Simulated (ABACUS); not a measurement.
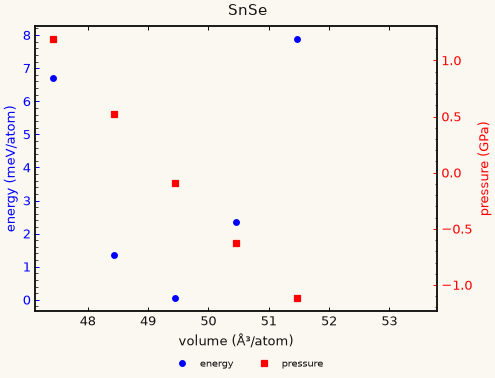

The plot gives the computed energy and pressure against volume for SnSe, space group P4/nmm (No. 129).

Structure:
```
CELL_PARAMETERS angstrom
4.28533 0.00000 0.00000
0.00000 4.28533 0.00000
0.00000 0.00000 10.99069
ATOMIC_POSITIONS crystal
Sn 0.00000 0.50000 0.62777
Sn 0.50000 0.00000 0.37223
Se 0.00000 0.50000 0.38396
Se 0.50000 0.00000 0.61604
```

Computed with ABACUS 3.10.1: DFT in plane waves or numerical atomic orbitals with pseudopotentials, no spin polarisation; energies at scaled volumes of the given cell, shape and fractions fixed, counted from the fit's minimum, third-order Birch-Murnaghan fit. Level: PBEsol.

| setting | value |
| --- | --- |
| k mesh | 6×6×3 |
| occupations | Fermi–Dirac |
| smearing width | 0.05 eV |
| potentials | PseudoDojo NC SR 0.4.1 PBEsol standard |
| wave cutoff | 1184 eV |
| density cutoff | 4735 eV |
| program settings | basis pw |

The points at volume 52.48 Å³/atom and 53.49 Å³/atom are left out of the plot. What values does the calculation give there?

| volume (Å³/atom) | energy (meV/atom) | pressure (GPa) |
| --- | --- | --- |
| 52.48 | 16.32 | −1.56 |
| 53.49 | 27.37 | −1.95 |

Limits of the calculation: the atomic fractions, and in a volume scan the shape, are frozen while scaling, which makes layered, chain and framework solids too stiff.

Timing: 8 timed runs behind this (PBEsol equation of state; inputs of 4 atoms) took 45 s to 5.8 min of wall time each (median 52 s), on 4 MPI ranks of Intel Xeon 6975P-C (Granite Rapids). Launch command: `OMP_NUM_THREADS=1 mpirun -np 4 abacus > log`. The hosts were shared, so the times are rough.
